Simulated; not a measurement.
System: SnAu (slab).

Input

```
crystal:
  lattice:
    - [4.4142098721, 0.0, 0.0]
    - [0.0, 5.6698097603, 0.0]
    - [0.0, 0.0, 25.1941810316]
  atoms:
    - { symbol: Au, position: [0.5, 0.0, 0.2976877871] }
    - { symbol: Au, position: [0.5, 0.5, 0.2976877871] }
    - { symbol: Sn, position: [0.0, 0.75, 0.3482658404] }
    - { symbol: Sn, position: [0.5, 0.25, 0.3988438936] }
    - { symbol: Au, position: [0.0, 0.0, 0.4494219468] }
    - { symbol: Au, position: [0.0, 0.5, 0.4494219468] }
    - { symbol: Sn, position: [0.5, 0.75, 0.5] }
    - { symbol: Sn, position: [0.0, 0.25, 0.5505780532] }
    - { symbol: Au, position: [0.5, 0.0, 0.6011561064] }
    - { symbol: Au, position: [0.5, 0.5, 0.6011561064] }
    - { symbol: Sn, position: [0.0, 0.75, 0.6517341596] }
    - { symbol: Sn, position: [0.5, 0.25, 0.7023122129] }
basis:
  ecutwfc: 420
kpoints:
  mp_grid: { grid: [8, 6, 1] }
hamiltonian:
  xc: pbe
scf:
  occupations: { method: gaussian, width: 0.1 }
output:
  forces: true
  eigenvalues: true
  write_density: true
  write_potential: true
  elf: true
  volumetric_format: npy
relax:
  adjacent_minimum: "off"
  f_tol: 0.02
  max_steps: 60
efield:
  axis: 3
  dipole_correction: true
  ramp_width: 0.04
```

Run with:

```sh
dft run input.yaml --threads 2 --pin off --max-ram 5120MiB --backend cpu --events-out ev --progress --plain --runs-dir out
```

The fields are those of the run's last geometry, not of the input's.

These are results of DFT PBE, scalar-relativistic, plane waves, PAW, not measurements.

### What will maps of the valence pseudo-density and electron localisation function show?

Au–Au (2.81 Å): the density is about 0.33 e/Å³ at the midpoint; the ELF is about 0.25 at the midpoint: no shared electron pair shows on this line.
Sn–Au (2.94 Å): ρ is about 0.27 e/Å³ halfway; the ELF is about 0.35 at the midpoint; no shared electron pair shows on this line.

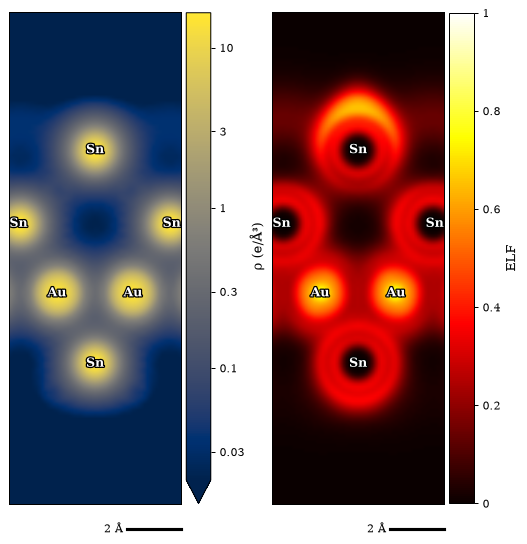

Computed valence pseudo-density and electron localisation function on the (100) plane of the calculation cell, a cut from vacuum to vacuum, in this order. 

In a PAW calculation such maps are meaningful between the atoms, not at the nuclei.

Timing: the PBE relaxation behind this (12 atoms in its input) took 10 min of wall time on 2 threads of Arm Neoverse V1, with a peak memory of 1.7 GiB. The host was shared with other jobs. The program was a development build.
